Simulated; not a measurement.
Start from this file.

```
Pd
1.0
     2.75050    0.00000    0.00000
     0.00000    2.75050    0.00000
     0.00000    0.00000    3.69531
Pd
2
Direct
  0.00000 0.00000 0.00000
  0.50000 0.50000 0.50000
```

> Summarise the structure in words.

The element is palladium. It belongs to space group I4/mmm (No. 139) and has a body-centred tetragonal lattice. The cell holds two atoms. Each Pd atom is coordinated by twelve Pd in a cuboctahedral arrangement at 2.68 to 2.75 Å. The bonds build a three-dimensional framework.

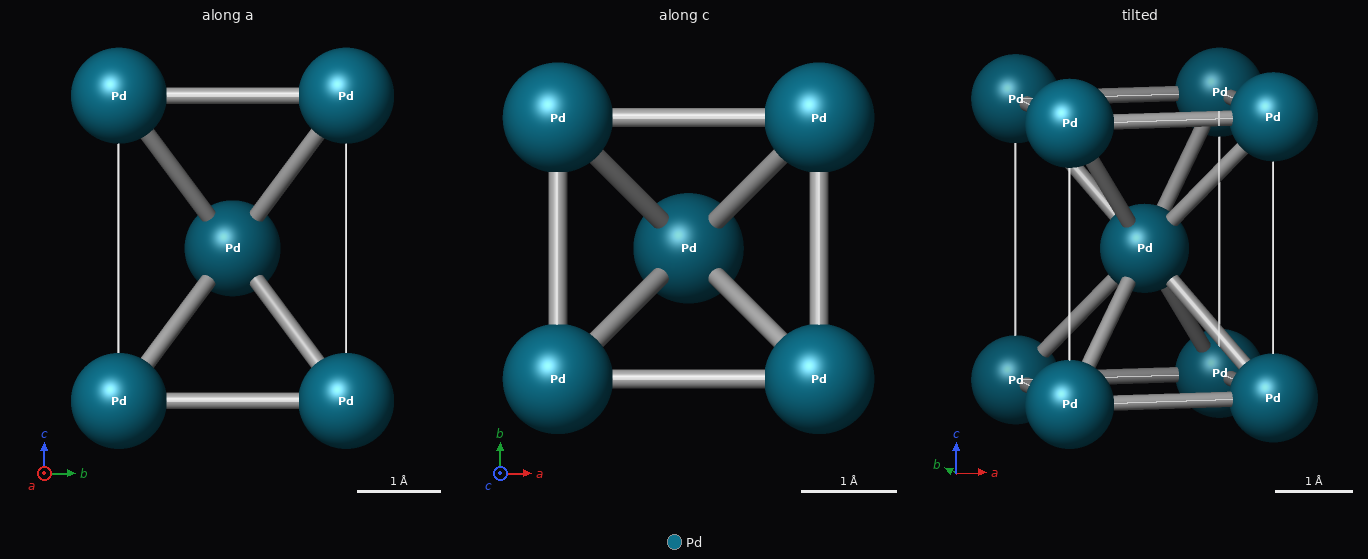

View along the a axis, along the c axis and slightly off an axis, drawn as a ball-and-stick model. The parallelepiped is the conventional unit cell.

The starting point was a structure as deposited in the Crystallography Open Database. The cell was then strained or its atoms displaced on purpose. A calculation with the program used it as input.

At this level of theory the cell isn't at rest (compressed, at 15 GPa), so its distances can differ from those at equilibrium, the more so the softer the solid.

Timing: the r2SCAN single point behind this needed 37 s of wall time on one thread (processor not recorded). Launch command: `dft run input.yaml --threads 1 --pin off --max-ram 1228MiB --backend cpu --events-out ev --progress --plain --runs-dir out`. The program was a development build.
